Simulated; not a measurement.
```
CELL_PARAMETERS angstrom
3.62714 0.00000 0.00000
0.00000 3.62714 0.00000
0.00000 0.00000 6.91468
ATOMIC_POSITIONS crystal
Y 0.00000 0.00000 0.75000
Y 0.00000 0.00000 0.25000
Co 0.50000 0.50000 0.00000
Co 0.50000 0.50000 0.50000
C 0.50000 0.00000 0.50000
C 0.00000 0.50000 0.00000
```

Space group P4_2/mmc; spin-polarised. Net moment 0.9 μB in the 6-atom cell of the calculation; other magnetic orders weren't tried. The cell comes from a database of computed structures, not from a measurement.

Method: DFT PBE, scalar-relativistic, plane waves, PAW.

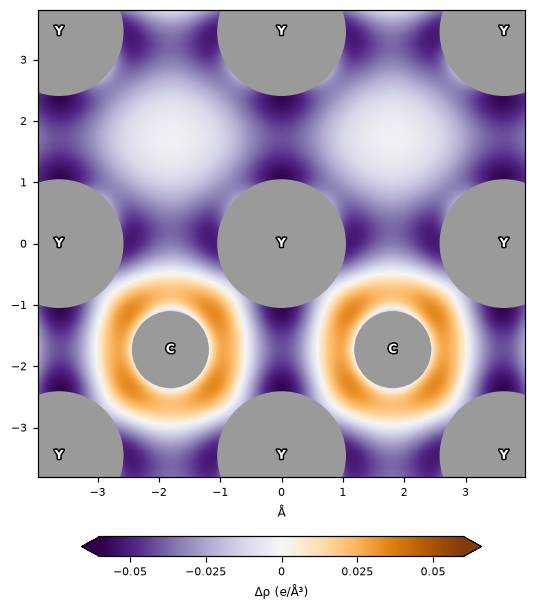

YCoC. Bonding charge density, ρ(crystal) − Σ ρ(neutral atoms): a map on the (100) plane of the conventional cell, with grey discs over the atomic cores. Cores are masked to 1.0 Å (Y), 0.8 Å (Co) and 0.6 Å (C).

Core electrons are frozen (PAW), so the fields are smoothed inside the atomic spheres.

### What does the deformation density say about the bonding?

C–Co (1.81 Å): Δρ is +0.16 e/Å³ at the midpoint (close to a masked core, so read it with care) (this contact isn't in the plane drawn). C–Y (2.51 Å): Δρ is +0.009 e/Å³ at the midpoint (close to a masked core, so read it with care). Co–Y (3.09 Å): Δρ is about zero at the midpoint (this contact isn't in the plane drawn). Y–Y (3.46 Å): Δρ is −0.04 e/Å³ at the midpoint. Over the whole cell, outside the masked cores, the largest gain, 0.25 e/Å³, lies 0.7 Å from a carbon nucleus and 1.1 Å from a cobalt one, and the largest loss, 0.06 e/Å³, lies 1.2 Å from an yttrium nucleus. The rearranged charge, half the integral of |Δρ|, is about 0.22 e an atom.

### Metal or insulator at this level?

It is metallic at this level of theory.

The run behind this (6 atoms in its input) took 2.8 min of wall time on 2 threads of Intel Xeon at 2.5 GHz (Skylake/Cascade Lake), with a peak memory of 0.75 GiB. The command was `dft run input.yaml --threads 2 --pin off --max-ram 4096MiB --backend cpu --events-out ev --progress --plain --runs-dir out`. The host was shared with other jobs. The program was a development build.
